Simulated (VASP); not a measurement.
Optical-spectrum calculation, with input and output: KNbO3 (part 3 of 4)

Continued. System: KNbO3 (P4mm, 5 atoms in the cell). Method: Kohn-Sham DFT of a periodic cell, r2SCAN, DFT+U, VASP PAW PBE potentials, recommended, no spin polarisation (VASP 6.6.1); cutoff 520 eV, 7×7×7 k-mesh, fermi-dirac of 0.05 eV. The structure derives from an entry of the Crystallography Open Database. It belongs to a series of runs on one base structure; here: volume scaled by 0.96.

Geometry of the input (Å; fractional positions):
```
3.9420  0.0000  0.0000
0.0000  3.9420  0.0000
0.0000  0.0000  4.0081
Nb 0.5000  0.5000  0.5000
K  0.0000  0.0000  0.0180
O  0.0000  0.5000  0.5400
O  0.5000  0.0000  0.5400
O  0.5000  0.5000  0.0440
```

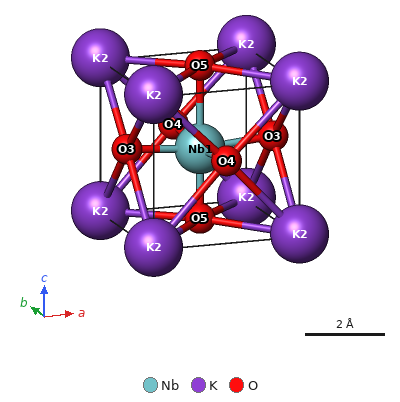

**Figure 1.** The structure (ball-and-stick view of the cell of the calculation, seen slightly off an axis; atoms are numbered from 1 in the order of the input).

## Parts of OUTCAR, continued
```
    64.18514     0.82958     0.82958     0.83076    -0.00000    -0.00000     0.00000
    65.20395     0.83654     0.83654     0.83753    -0.00000    -0.00000     0.00000
    66.22277     0.84287     0.84287     0.84372    -0.00000    -0.00000     0.00000
    67.24158     0.84891     0.84891     0.84937     0.00000    -0.00000     0.00000
    68.26039     0.85421     0.85421     0.85477    -0.00000    -0.00000     0.00000
    69.27920     0.85950     0.85950     0.85988     0.00000    -0.00000     0.00000
    70.29801     0.86440     0.86440     0.86488    -0.00000    -0.00000     0.00000
    71.31682     0.86929     0.86929     0.86973    -0.00000    -0.00000     0.00000
    72.33564     0.87367     0.87367     0.87410     0.00000    -0.00000     0.00000
    73.35445     0.87806     0.87806     0.87839    -0.00000    -0.00000     0.00000
    74.37326     0.88197     0.88197     0.88256    -0.00000    -0.00000     0.00000
    75.39207     0.88504     0.88504     0.88542     0.00000    -0.00000     0.00000
    76.41088     0.88831     0.88831     0.88914    -0.00000    -0.00000    -0.00000
    77.42970     0.89116     0.89116     0.89132    -0.00000    -0.00000     0.00000
    78.44851     0.89431     0.89431     0.89470     0.00000    -0.00000     0.00000
    79.46732     0.89751     0.89751     0.89762    -0.00000    -0.00000     0.00000
    80.48613     0.90057     0.90057     0.90068    -0.00000    -0.00000     0.00000
    81.50494     0.90284     0.90284     0.90326    -0.00000    -0.00000     0.00000
    82.52375     0.90563     0.90563     0.90582    -0.00000    -0.00000     0.00000
    83.54257     0.90806     0.90806     0.90828     0.00000    -0.00000     0.00000
    84.56138     0.91068     0.91068     0.91090     0.00000    -0.00000     0.00000
    85.58019     0.91311     0.91311     0.91333    -0.00000    -0.00000     0.00000
    86.59900     0.91541     0.91541     0.91562    -0.00000    -0.00000     0.00000
    87.61781     0.91760     0.91760     0.91781    -0.00000    -0.00000     0.00000
    88.63663     0.91970     0.91970     0.91990    -0.00000    -0.00000     0.00000
    89.65544     0.92171     0.92171     0.92190    -0.00000    -0.00000     0.00000
    90.67425     0.92363     0.92363     0.92382    -0.00000    -0.00000     0.00000
    91.69306     0.92549     0.92549     0.92566    -0.00000    -0.00000     0.00000
    92.71187     0.92727     0.92727     0.92744    -0.00000    -0.00000     0.00000
    93.73068     0.92899     0.92899     0.92915    -0.00000    -0.00000     0.00000
    94.74950     0.93064     0.93064     0.93079    -0.00000    -0.00000     0.00000
    95.76831     0.93223     0.93223     0.93238    -0.00000    -0.00000     0.00000
    96.78712     0.93377     0.93377     0.93391    -0.00000    -0.00000     0.00000
    97.80593     0.93525     0.93525     0.93539    -0.00000    -0.00000     0.00000
    98.82474     0.93668     0.93668     0.93682    -0.00000    -0.00000     0.00000
    99.84355     0.93807     0.93807     0.93819    -0.00000    -0.00000     0.00000
   100.86237     0.93940     0.93940     0.93953    -0.00000    -0.00000     0.00000

  frequency dependent IMAGINARY DIELECTRIC FUNCTION (independent particle, no local field effects) current-current
     E(ev)      X         Y         Z        XY        YZ        ZX
  --------------------------------------------------------------------------------------------------------------
     0.00000     0.00000     0.00000     0.00000     0.00000     0.00000    -0.00000
     1.01881     0.00000     0.00000     0.00000     0.00000     0.00000     0.00000
     2.03762     0.00000     0.00000     0.00000     0.00000    -0.00000     0.00000
     3.05644     0.00000     0.00000     0.00000     0.00000     0.00000     0.00000
     4.07525     0.04921     0.04921     0.00069     0.00000     0.00000     0.00000
     5.09406     5.64607     5.64607     3.43904     0.00000    -0.00000     0.00000
     6.11287     7.79302     7.79302    10.68380     0.00000    -0.00000     0.00000
     7.13168     1.96786     1.96786     3.08350     0.00000     0.00000     0.00000
     8.15049     2.77614     2.77614     3.99776     0.00000     0.00000     0.00000
     9.16931     4.15854     4.15854     4.32550     0.00000     0.00000     0.00000
    10.18812     2.32338     2.32338     2.99046     0.00000    -0.00000     0.00000
    11.20693     2.86624     2.86624     3.81818     0.00000    -0.00000     0.00000
    12.22574     2.15546     2.15546     1.87317     0.00000     0.00000     0.00000
    13.24455     2.04420     2.04420     1.79894     0.00000     0.00000     0.00000
    14.26336     2.19666     2.19666     1.95336     0.00000    -0.00000     0.00000
    15.28218     1.00054     1.00054     0.91180     0.00000    -0.00000     0.00000
    16.30099     1.05090     1.05090     0.87163     0.00000     0.00000     0.00000
    17.31980     1.22694     1.22694     0.86589     0.00000     0.00000     0.00000
    18.33861     0.99692     0.99692     0.98858     0.00000     0.00000     0.00000
    19.35742     1.50921     1.50921     1.42457     0.00000     0.00000     0.00000
    20.37624     1.32622     1.32622     1.31853     0.00000     0.00000     0.00000
    21.39505     2.52243     2.52243     2.53443     0.00000     0.00000     0.00000
    22.41386     2.38772     2.38772     2.71518     0.00000     0.00000     0.00000
    23.43267     4.62153     4.62153     4.09302     0.00000     0.00000     0.00000
    24.45148     1.27363     1.27363     1.10075     0.00000    -0.00000     0.00000
    25.47029     1.48025     1.48025     1.29226     0.00000     0.00000     0.00000
    26.48911     0.61191     0.61191     0.60493     0.00000    -0.00000     0.00000
    27.50792     0.41418     0.41418     0.41031     0.00000     0.00000     0.00000
    28.52673     0.37662     0.37662     0.43221     0.00000     0.00000     0.00000
    29.54554     0.18566     0.18566     0.18982     0.00000    -0.00000     0.00000
    30.56435     0.24284     0.24284     0.22086     0.00000     0.00000    -0.00000
    31.58317     0.12150     0.12150     0.10520     0.00000     0.00000     0.00000
    32.60198     0.07764     0.07764     0.10814     0.00000     0.00000     0.00000
    33.62079     0.05649     0.05649     0.03881     0.00000     0.00000     0.00000
    34.63960     0.08491     0.08491     0.08831     0.00000     0.00000     0.00000
    35.65841     0.21012     0.21012     0.08593     0.00000     0.00000     0.00000
    36.67722     0.66951     0.66951     0.91199     0.00000     0.00000     0.00000
    37.69604     1.03765     1.03765     0.70267     0.00000     0.00000     0.00000
    38.71485     0.49838     0.49838     1.02540     0.00000     0.00000     0.00000
    39.73366     0.25471     0.25471     0.09956     0.00000     0.00000     0.00000
    40.75247     0.22466     0.22466     0.43856     0.00000     0.00000    -0.00000
    41.77128     0.18862     0.18862     0.17887     0.00000    -0.00000     0.00000
    42.79009     0.29301     0.29301     0.17538     0.00000     0.00000     0.00000
    43.80891     0.23731     0.23731     0.10674     0.00000     0.00000     0.00000
    44.82772     0.19479     0.19479     0.10493     0.00000     0.00000     0.00000
    45.84653     0.00843     0.00843     0.01226     0.00000     0.00000     0.00000
    46.86534     0.00470     0.00470     0.00567     0.00000     0.00000     0.00000
    47.88415     0.00311     0.00311     0.00167     0.00000    -0.00000     0.00000
    48.90297     0.03622     0.03622     0.01513     0.00000     0.00000    -0.00000
    49.92178     0.05502     0.05502     0.06502     0.00000     0.00000     0.00000
    50.94059     0.06503     0.06503     0.04764     0.00000     0.00000     0.00000
    51.95940     0.04508     0.04508     0.03944     0.00000     0.00000    -0.00000
    52.97821     0.01433     0.01433     0.01611     0.00000     0.00000     0.00000
    53.99702     0.01453     0.01453     0.01545     0.00000     0.00000    -0.00000
    55.01584     0.01759     0.01759     0.02304     0.00000    -0.00000     0.00000
    56.03465     0.01757     0.01757     0.02128     0.00000     0.00000     0.00000
    57.05346     0.00916     0.00916     0.00570     0.00000    -0.00000     0.00000
    58.07227     0.01385     0.01385     0.01374     0.00000    -0.00000     0.00000
    59.09108     0.00340     0.00340     0.00214     0.00000    -0.00000     0.00000
    60.10990     0.00132     0.00132     0.00126     0.00000     0.00000     0.00000
    61.12871     0.00003     0.00003     0.00004     0.00000     0.00000     0.00000
    62.14752     0.00011     0.00011     0.00014     0.00000     0.00000     0.00000
    63.16633     0.00001     0.00001     0.00003     0.00000     0.00000     0.00000
    64.18514     0.00000     0.00000     0.00007     0.00000     0.00000     0.00000
    65.20395     0.00013     0.00013     0.00073     0.00000    -0.00000     0.00000
    66.22277     0.00019     0.00019     0.00015     0.00000    -0.00000     0.00000
    67.24158     0.00031     0.00031     0.00056     0.00000     0.00000     0.00000
    68.26039     0.00018     0.00018     0.00039     0.00000     0.00000     0.00000
    69.27920     0.00019     0.00019     0.00008     0.00000     0.00000     0.00000
    70.29801     0.00007     0.00007     0.00004     0.00000     0.00000     0.00000
    71.31682     0.00005     0.00005     0.00004     0.00000     0.00000    -0.00000
    72.33564     0.00001     0.00001     0.00001     0.00000     0.00000     0.00000
    73.35445     0.00016     0.00016     0.00015     0.00000     0.00000     0.00000
    74.37326     0.00283     0.00283     0.00162     0.00000     0.00000     0.00000
    75.39207     0.00111     0.00111     0.00083     0.00000     0.00000     0.00000
    76.41088     0.00181     0.00181     0.00151     0.00000     0.00000     0.00000
    77.42970     0.00097     0.00097     0.00109     0.00000     0.00000     0.00000
    78.44851     0.00110     0.00110     0.00094     0.00000     0.00000     0.00000
    79.46732     0.00111     0.00111     0.00173     0.00000     0.00000     0.00000
    80.48613     0.00057     0.00057     0.00036     0.00000     0.00000     0.00000
    81.50494     0.00027     0.00027     0.00020     0.00000     0.00000     0.00000
    82.52375     0.00030     0.00030     0.00041     0.00000     0.00000     0.00000
    83.54257     0.00014     0.00014     0.00010     0.00000    -0.00000     0.00000
    84.56138     0.00002     0.00002     0.00006     0.00000     0.00000     0.00000
    85.58019     0.00000     0.00000     0.00000     0.00000     0.00000     0.00000
    86.59900     0.00000     0.00000     0.00000     0.00000     0.00000     0.00000
    87.61781     0.00000     0.00000     0.00000     0.00000     0.00000     0.00000
    88.63663     0.00000     0.00000     0.00000     0.00000     0.00000     0.00000
    89.65544     0.00000     0.00000     0.00000     0.00000     0.00000     0.00000
    90.67425     0.00000     0.00000     0.00000     0.00000     0.00000     0.00000
    91.69306     0.00000     0.00000     0.00000     0.00000     0.00000     0.00000
    92.71187     0.00000     0.00000     0.00000     0.00000     0.00000     0.00000
    93.73068     0.00000     0.00000     0.00000     0.00000     0.00000     0.00000
    94.74950     0.00000     0.00000     0.00000     0.00000     0.00000     0.00000
    95.76831     0.00000     0.00000     0.00000     0.00000     0.00000     0.00000
    96.78712     0.00000     0.00000     0.00000     0.00000     0.00000     0.00000
    97.80593     0.00000     0.00000     0.00000     0.00000     0.00000     0.00000
    98.82474     0.00000     0.00000     0.00000     0.00000     0.00000     0.00000
    99.84355     0.00000     0.00000     0.00000     0.00000     0.00000     0.00000
   100.86237     0.00000     0.00000     0.00000     0.00000     0.00000     0.00000

  frequency dependent      REAL DIELECTRIC FUNCTION (independent particle, no local field effects) current-current
     E(ev)        X           Y           Z          XY          YZ          ZX
  --------------------------------------------------------------------------------------------------------------
     0.00000     4.58150     4.58150     4.36980    -0.00000    -0.00000    -0.00000
     1.01881     4.66227     4.66227     4.42903    -0.00000    -0.00000    -0.00000
     2.03762     4.95091     4.95091     4.63040    -0.00000    -0.00000    -0.00000
     3.05644     5.70794     5.70794     5.07048    -0.00000    -0.00000    -0.00000
     4.07525     6.85734     6.85734     6.19301    -0.00000     0.00000    -0.00000
     5.09406     4.81364     4.81364     7.07888    -0.00000     0.00000    -0.00000
     6.11287     1.56439     1.56439     2.44287    -0.00000    -0.00000     0.00000
     7.13168     0.53400     0.53400     0.52315    -0.00000     0.00000    -0.00000
     8.15049     3.02980     3.02980     2.45704     0.00000    -0.00000    -0.00000
     9.16931     2.60940     2.60940     1.53575     0.00000    -0.00000    -0.00000
    10.18812     2.15537     2.15537     2.29205     0.00000    -0.00000    -0.00000
    11.20693    -0.18508    -0.18508    -0.31506    -0.00000    -0.00000     0.00000
    12.22574     0.35890     0.35890     0.14117    -0.00000    -0.00000    -0.00000
    13.24455     0.65288     0.65288     0.80814     0.00000    -0.00000     0.00000
    14.26336     0.54887     0.54887     0.25420    -0.00000     0.00000     0.00000
    15.28218     0.31836     0.31836     0.38202    -0.00000     0.00000    -0.00000
    16.30099     0.89223     0.89223     0.39218     0.00000     0.00000     0.00000
    17.31980     1.34418     1.34418     1.15186     0.00000     0.00000     0.00000
    18.33861     1.42558     1.42558     1.30483    -0.00000     0.00000    -0.00000
    19.35742     1.60070     1.60070     1.51313     0.00000    -0.00000     0.00000
    20.37624     1.75258     1.75258     1.65261     0.00000     0.00000     0.00000
    21.39505     1.62157     1.62157     1.88026     0.00000    -0.00000     0.00000
    22.41386     0.74001     0.74001     0.71621     0.00000    -0.00000     0.00000
    23.43267    -1.21655    -1.21655    -0.97148    -0.00000    -0.00000    -0.00000
    24.45148    -0.97472    -0.97472    -0.97130    -0.00000     0.00000     0.00000
    25.47029    -0.32062    -0.32062    -0.60218    -0.00000     0.00000    -0.00000
    26.48911    -0.20027    -0.20027    -0.22884     0.00000    -0.00000    -0.00000
    27.50792    -0.31686    -0.31686    -0.27026    -0.00000     0.00000     0.00000
    28.52673    -0.05633    -0.05633    -0.05949    -0.00000    -0.00000     0.00000
    29.54554     0.12173     0.12173     0.09922     0.00000     0.00000    -0.00000
    30.56435     0.22234     0.22234     0.19630    -0.00000    -0.00000    -0.00000
    31.58317     0.33171     0.33171     0.33038     0.00000     0.00000    -0.00000
    32.60198     0.46985     0.46985     0.47448     0.00000     0.00000    -0.00000
    33.62079     0.61923     0.61923     0.59833     0.00000     0.00000     0.00000
    34.63960     0.75393     0.75393     0.73444    -0.00000     0.00000     0.00000
    35.65841     0.96513     0.96513     0.97805     0.00000     0.00000     0.00000
    36.67722     0.88031     0.88031     0.87451    -0.00000     0.00000     0.00000
    37.69604     0.64066     0.64066     0.45461     0.00000     0.00000    -0.00000
    38.71485     0.33107     0.33107     0.25871    -0.00000     0.00000     0.00000
    39.73366     0.24941     0.24941     0.32955    -0.00000    -0.00000    -0.00000
    40.75247     0.24231     0.24231     0.30253    -0.00000     0.00000    -0.00000
    41.77128     0.35353     0.35353     0.39255    -0.00000     0.00000     0.00000
    42.79009     0.46457     0.46457     0.44471    -0.00000     0.00000    -0.00000
    43.80891     0.41831     0.41831     0.50774     0.00000    -0.00000     0.00000
    44.82772     0.43850     0.43850     0.50726     0.00000    -0.00000    -0.00000
    45.84653     0.52227     0.52227     0.52086     0.00000     0.00000    -0.00000
    46.86534     0.59638     0.59638     0.59624     0.00000     0.00000     0.00000
    47.88415     0.64707     0.64707     0.64281     0.00000     0.00000     0.00000
    48.90297     0.68607     0.68607     0.68019     0.00000     0.00000    -0.00000
    49.92178     0.67491     0.67491     0.68151    -0.00000     0.00000    -0.00000
    50.94059     0.68590     0.68590     0.69246    -0.00000    -0.00000    -0.00000
    51.95940     0.67688     0.67688     0.68946     0.00000     0.00000    -0.00000
    52.97821     0.70606     0.70606     0.71290     0.00000     0.00000     0.00000
    53.99702     0.72827     0.72827     0.73086     0.00000     0.00000    -0.00000
    55.01584     0.73851     0.73851     0.74222    -0.00000    -0.00000    -0.00000
    56.03465     0.76064     0.76064     0.76189    -0.00000    -0.00000    -0.00000
    57.05346     0.76341     0.76341     0.76424     0.00000     0.00000     0.00000
    58.07227     0.77484     0.77484     0.77620    -0.00000     0.00000    -0.00000
    59.09108     0.78019     0.78019     0.78209    -0.00000     0.00000    -0.00000
    60.10990     0.79369     0.79369     0.79522     0.00000     0.00000    -0.00000
    61.12871     0.80457     0.80457     0.80597     0.00000     0.00000    -0.00000
    62.14752     0.81385     0.81385     0.81512     0.00000     0.00000    -0.00000
    63.16633     0.82205     0.82205     0.82324     0.00000     0.00000    -0.00000
    64.18514     0.82958     0.82958     0.83076     0.00000     0.00000    -0.00000
    65.20395     0.83654     0.83654     0.83753    -0.00000     0.00000    -0.00000
    66.22277     0.84287     0.84287     0.84371     0.00000     0.00000    -0.00000
    67.24158     0.84890     0.84890     0.84937     0.00000     0.00000    -0.00000
    68.26039     0.85421     0.85421     0.85477     0.00000     0.00000    -0.00000
    69.27920     0.85950     0.85950     0.85988    -0.00000     0.00000    -0.00000
    70.29801     0.86440     0.86440     0.86488     0.00000     0.00000    -0.00000
    71.31682     0.86929     0.86929     0.86973     0.00000     0.00000    -0.00000
    72.33564     0.87367     0.87367     0.87410     0.00000     0.00000    -0.00000
    73.35445     0.87806     0.87806     0.87839     0.00000     0.00000    -0.00000
    74.37326     0.88197     0.88197     0.88256    -0.00000     0.00000    -0.00000
    75.39207     0.88504     0.88504     0.88542     0.00000     0.00000     0.00000
    76.41088     0.88830     0.88830     0.88913     0.00000     0.00000     0.00000
    77.42970     0.89116     0.89116     0.89132    -0.00000     0.00000    -0.00000
    78.44851     0.89430     0.89430     0.89470     0.00000     0.00000    -0.00000
    79.46732     0.89751     0.89751     0.89762     0.00000     0.00000    -0.00000
    80.48613     0.90057     0.90057     0.90068    -0.00000     0.00000    -0.00000
    81.50494     0.90284     0.90284     0.90326     0.00000     0.00000    -0.00000
    82.52375     0.90563     0.90563     0.90582     0.00000     0.00000    -0.00000
    83.54257     0.90806     0.90806     0.90828    -0.00000     0.00000    -0.00000
    84.56138     0.91068     0.91068     0.91090    -0.00000     0.00000    -0.00000
    85.58019     0.91311     0.91311     0.91333     0.00000     0.00000    -0.00000
    86.59900     0.91541     0.91541     0.91562     0.00000     0.00000    -0.00000
    87.61781     0.91760     0.91760     0.91781     0.00000     0.00000    -0.00000
    88.63663     0.91970     0.91970     0.91990     0.00000     0.00000    -0.00000
    89.65544     0.92171     0.92171     0.92190     0.00000     0.00000    -0.00000
    90.67425     0.92363     0.92363     0.92382     0.00000     0.00000    -0.00000
    91.69306     0.92549     0.92549     0.92566     0.00000     0.00000    -0.00000
    92.71187     0.92727     0.92727     0.92744     0.00000     0.00000    -0.00000
    93.73068     0.92899     0.92899     0.92915     0.00000     0.00000    -0.00000
    94.74950     0.93064     0.93064     0.93079     0.00000     0.00000    -0.00000
    95.76831     0.93223     0.93223     0.93238     0.00000     0.00000    -0.00000
    96.78712     0.93377     0.93377     0.93391     0.00000     0.00000    -0.00000
    97.80593     0.93525     0.93525     0.93539     0.00000     0.00000    -0.00000
    98.82474     0.93668     0.93668     0.93682     0.00000     0.00000    -0.00000
    99.84355     0.93807     0.93807     0.93819     0.00000     0.00000    -0.00000
   100.86237     0.93940     0.93940     0.93953     0.00000     0.00000    -0.00000
```

Time and hardware: the VASP run behind this (5 atoms in its input) took 6.6 min (wall time) on one MPI rank of AMD EPYC 7R13 (Zen 3). Command: `mpirun -np 1 vasp_std > vasp.out`. The host was shared with other jobs, which can slow a run.
